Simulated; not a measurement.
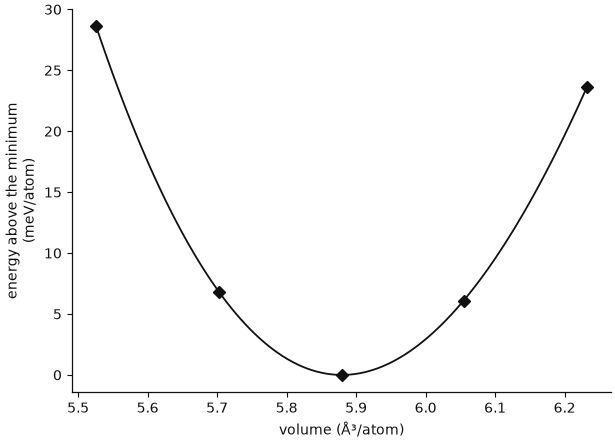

The figure shows the energy above the minimum against volume.

Method: third-order Birch-Murnaghan fit to density functional energies at scaled volumes of the given relaxed cell, shape and atoms relaxed at each volume (as far as symmetry leaves them free); energies count from the fitted minimum; plane waves with PAW datasets, Γ-centred k mesh. Level: r2SCAN, no spin polarisation.

For which of these solids was it computed?
A. CsI, Pm-3m (No. 221)
B. Sn, I4/mmm (No. 139)
C. CaF₂, Fm-3m (No. 225)
D. BN, F-43m (No. 216)

D, BN: energy above the minimum from 0.0 meV/atom to 28.6 meV/atom, V0 5.879 Å³/atom, B0 392 GPa. The others give: Sn, energy above the minimum from 0.0 meV/atom to 17.9 meV/atom, V0 27.34 Å³/atom, B0 51.4 GPa; CaF₂, energy above the minimum from 0.0 meV/atom to 15.2 meV/atom, V0 13.41 Å³/atom, B0 89.5 GPa; CsI, energy above the minimum from 0.0 meV/atom to 7.9 meV/atom, V0 49.01 Å³/atom, B0 12.2 GPa.

Timing: 20 of the runs behind this took 1.7 s to 1.9 min of wall time each (median 9 s), on 1 to 2 threads of various AMD EPYC, Arm Neoverse and Intel Xeon processors. The hosts were shared with other jobs. The program was a development build.
